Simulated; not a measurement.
System: zincblende InP, space group F-43m, 2 atoms in the primitive cell; cubic a = 5.861 Å. Run without spin-orbit coupling: PBEsol, all-electron LAPW, 6×6×6 k mesh, Fermi-Dirac smearing of 0.05 eV. Run with it: PBEsol, all-electron LAPW, relativistic spinors, 6×6×6 k mesh, Fermi-Dirac smearing of 0.05 eV. Neither carries moments.

Without spin-orbit coupling the direct gap is 0.61 eV at Γ.

Q: What does spin-orbit coupling change near the gap?

A: The threefold valence top at Γ (six states with spin) splits into a fourfold level on top and a twofold one 0.10 eV below it, the split-off level. The vertical gap goes from 0.61 to 0.58 eV at Γ. A third of the splitting is 0.03 eV, which accounts for the change at Γ: the fourfold level rises by about that much. The smallest gap over all k points computed narrows from 0.61 eV (valence top at Γ, conduction bottom at Γ) to 0.58 eV.

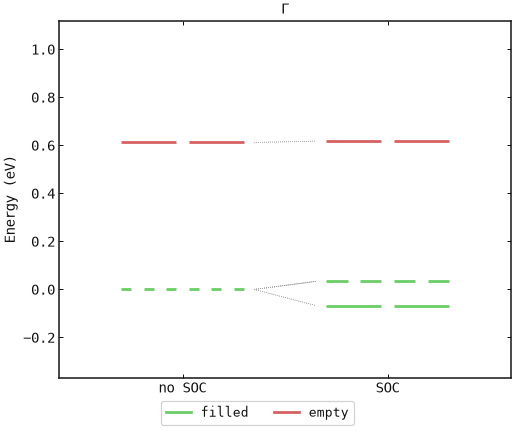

Levels at Γ, each bar one state with spin counted. Zero is the valence top without spin-orbit coupling, and the two sets are aligned on the mean of the six top valence states at Γ.

LDA, GGA and most meta-GGA functionals understate gaps.

Wall times with 2 atoms in the input: PBEsol band structure with spin-orbit coupling, 2.1 min on one thread of Arm Neoverse N1; PBEsol elastic-constant run, 3.4 min on one thread of Intel Xeon at 2.5 GHz (Skylake/Cascade Lake). This isn't a like-for-like benchmark. The hosts were shared, and the program was a development build.
